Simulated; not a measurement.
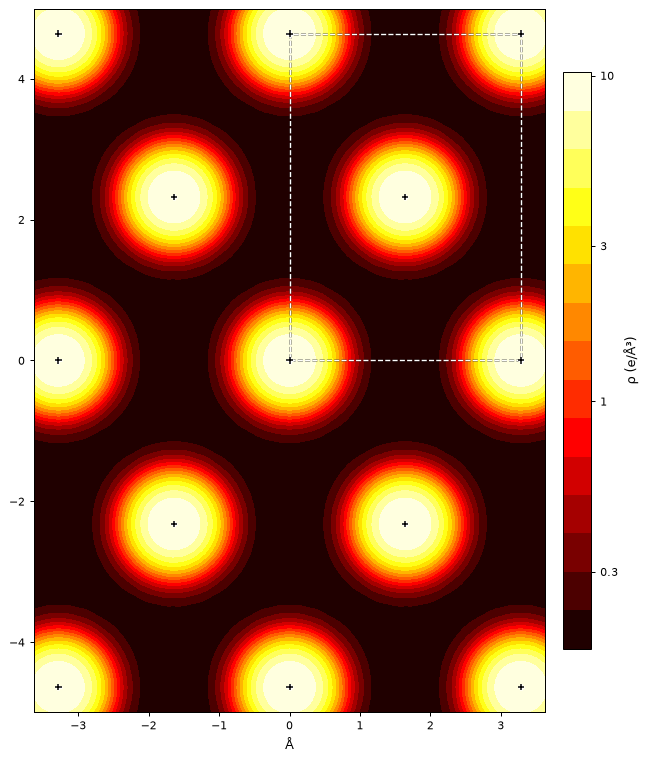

The valence electron density on a plane through atoms (crosses mark nuclei in the plane).

Computed with Kohn-Sham DFT of a periodic cell, PBE, built-in PAW.

Candidates:
A. Ti, a = 3.28 Å, b = 3.28 Å, c = 3.28 Å, α = 90.00°, β = 90.00°, γ = 90.00°. Space group Im-3m; computed pressure about −3 GPa in this cell.
B. SnSb, a = 4.31 Å, b = 4.31 Å, c = 10.72 Å, α = 90.00°, β = 90.00°, γ = 120.00°. Space group R-3m.
C. ZrO₂, a = 5.09 Å, b = 5.09 Å, c = 5.09 Å, α = 90.00°, β = 90.00°, γ = 90.00°. Space group Fm-3m; a cell that goes back to a database of computed crystals (as listed there, or changed since), not necessarily the ambient phase; computed pressure about 4 GPa in this cell.

> Which system is this?

Candidate A: Ti on the (110) plane of the conventional cell, which holds Ti. Ti–Ti (2.84 Å): ρ is about 0.18 e/Å³ halfway.

Wall times: PBE single point (2 runs), 0.5 to 0.79 s each; PBE band structure (2 atoms), 2.8 s. They ran on 2 threads of various AMD EPYC and Intel Xeon processors. This isn't a like-for-like benchmark. The hosts were shared, and the program was a development build.
